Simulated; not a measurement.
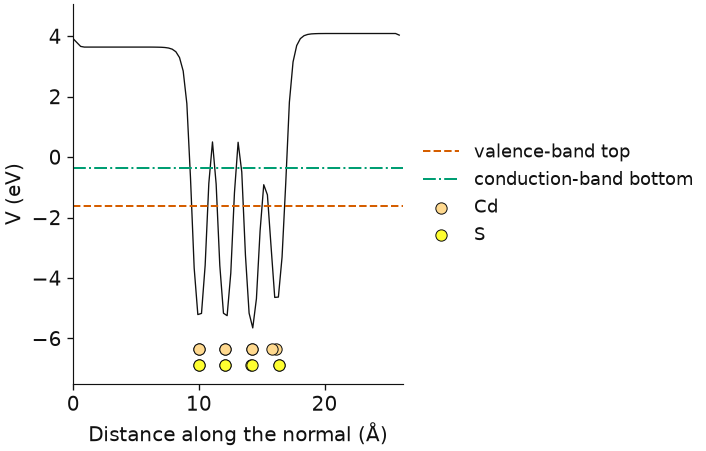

Write a caption with the findings.

Plane-averaged electrostatic potential energy of an electron across the slab; circles at the bottom mark the heights of the atoms. System: a (110) slab cut from CdS (F-43m), ended by CdS planes, 16 atoms in the cell, the slab at its places in the relaxed adsorbed structure. Computed with an electronic-structure code: DFT PBE+D3(BJ), scalar-relativistic, plane waves, PAW, no spin polarisation, 2×3×1 k mesh, 420 eV cutoff, Gaussian smearing of 0.05 eV.

From the vacuum level at the right face the ionisation potential is 5.71 eV and the electron affinity 4.43 eV; at the left face they are 5.26 and 3.99 eV. The slab's gap, their difference before rounding, is 1.28 eV. The vacuum level is 0.45 eV higher at the right than at the left, so the slab carries a dipole along its normal; the ramp in the vacuum, at or near the edge of the plot, is the dipole correction that keeps each side flat. The outermost atoms are 6.4 Å apart, which leaves 19.9 Å of vacuum in a cell 26.2 Å high.

The atoms aren't at rest in this cell (largest force 1.2 eV/Å), so the relaxed material can differ.

Run time: the PBE+D3(BJ) single point behind this (16 atoms in its input) needed 6.7 s of wall time on 4 threads of AMD EPYC 9R45 (Zen 5), with a peak memory of 2.6 GiB. Command: `dft run input.yaml --threads 4 --pin off --max-ram 12288MiB --backend cpu --events-out ev --progress --plain --runs-dir out`. The host was shared, so the time is rough. The program was a development build.
